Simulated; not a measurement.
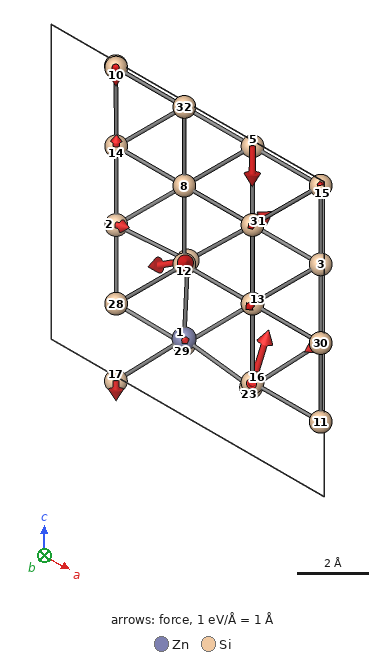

Starting geometry of a defect cell of composition ZnSi$_{31}$ with the computed forces as red arrows. A ball-and-stick model of the cell of the calculation (origin shifted), seen along the b axis.

Case: Zn on a Si site (a), charge +0, atoms relaxed at the host's cell.

Method: DFT PBE, scalar-relativistic, plane waves, PAW. (plane-wave cutoff 420 eV; k-point mesh 2 × 2 × 2; occupations gaussian; smearing width 0.01 eV; mesh shifted by (0.5, 0.5, 0.5); no spin polarisation; atoms relaxed in a fixed cell; force threshold 0.025 eV/Å; at most 45 steps)

What follows when this structure is relaxed?

It isn't relaxed: the largest force vector, on a Si atom, is 1.83 eV/Å. The final displacements follow the starting forces only in part (cosine between the two patterns 0.64). The energy falls by 0.289 eV per cell of the calculation in 4 accepted moves (5 points after the start). Largest force component: 1.4 eV/Å at the start, 0.0031 eV/Å at the end. The line search rejected the trial step at point 3 of the run, counted from 0. The atom that moves furthest is a Si atom (0.17 Å roughly along [−1 0 −1]). Largest moves by element: Si 0.17 Å, Zn 0.12 Å. The cell stays as it was. Among the contacts that change: Si–Si 2.231 → 2.347 Å, Si–Si 2.457 → 2.363 Å, Si–Si 2.269 → 2.363 Å, Si–Si 2.437 → 2.347 Å. Bond angles that change, for instance: Zn–Si–Si 102.6° → 110.2°, Si–Si–Si 116.5° → 109.6°, Zn–Si–Si 114.3° → 107.8°.

The PBE relaxation behind this (32 atoms in its input) took 2.1 min of wall time on 4 threads of Intel Xeon at 2.1 GHz (Emerald Rapids), with a peak memory of 1.5 GiB. The command was `dft run input.yaml --threads 4 --pin off --max-ram 8192MiB --backend cpu --events-out ev --progress --plain --runs-dir out`. The machine was shared with other jobs. The program was a development build.
